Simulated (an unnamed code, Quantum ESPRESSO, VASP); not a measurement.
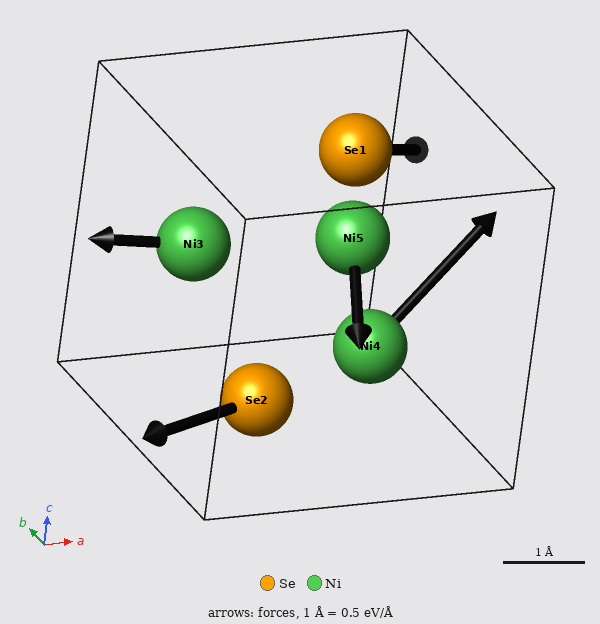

Ni3Se2 (5 atoms) with its atoms moved off their places at random, by some hundredths of an ångström. The arrows are the forces from Quantum ESPRESSO (SSSP 1.3 efficiency). The parent cell is a structure as deposited in the Crystallography Open Database.

```
Se Ni
1.0
     3.01509    1.74076    2.42004
    -3.01509    1.74076    2.42004
     0.00000   -3.48153    2.42004
Se Ni
2 3
Direct
  0.74261 0.74647 0.76160
  0.25363 0.24593 0.24412
  0.25397 0.74842 0.49791
  0.73842 0.49204 0.24194
  0.50183 0.25570 0.75144
```

The same cell was run in three programs or potential sets. Alike in all runs: functional PBE; k mesh 6 × 6 × 6 on the run's cell of 5 atoms; occupations fermi-dirac, width 0.05 eV; collinear spin, ferromagnetic start; no spin-orbit coupling. The table gives the size of the force on four of the five atoms, with the net force on the cell removed.

| program | force on Se1 (eV/Å) | force on Se2 (eV/Å) | force on Ni4 (eV/Å) | force on Ni5 (eV/Å) |
| --- | --- | --- | --- | --- |
| Quantum ESPRESSO (SSSP 1.3 efficiency) | 0.974 | 0.862 | 0.957 | 0.616 |
| VASP (PBE potentials, release 64 Se, Ni) | ? | ? | ? | ? |
| unnamed code (unnamed-code PAW) | 0.964 | 0.849 | 0.953 | 0.614 |

> Estimate the row of VASP (PBE potentials, release 64 Se, Ni).

0.982 eV/Å on Se1, 0.870 eV/Å on Se2, 0.962 eV/Å on Ni4 and 0.619 eV/Å on Ni5. The medians of the other rows are 0.969, 0.856, 0.955, 0.615 eV/Å.

> How well do the programs agree?

The force on Se1, the largest, spans 0.964 to 0.982 eV/Å. Against the median force vectors, the rows deviate by 0.007 eV/Å rms as a rule and by 0.010 eV/Å at most. With one functional throughout, the spread comes from potentials, basis sets and numerical settings. Deviations count direction as well as size.

Caveat: the cell's inner coordinates are idealised or old, which leaves forces on the atoms.

How long it took:

- Quantum ESPRESSO: on 2 cores (one MPI rank each) of an Intel Xeon 6975P-C (Granite Rapids), started by `OMP_NUM_THREADS=1 mpirun -n 2 pw.x -nk 2 -in pw.in > pw.out`.
- VASP: on 1 core of an Intel Xeon Platinum 8488C (Sapphire Rapids), started by `mpirun -np 1 vasp_std > vasp.out`.
- unnamed code: 153 s of wall time on 2 threads of an Arm Neoverse N1, started by `dft run input.yaml --threads 2 --pin off --max-ram 5120MiB --backend cpu --events-out ev --progress --plain --runs-dir out`.

Time is that of a single run on a host shared with other jobs, which can slow it. A time includes anything else that the run computed. The unnamed code was a development build. The version of Quantum ESPRESSO was 7.5.
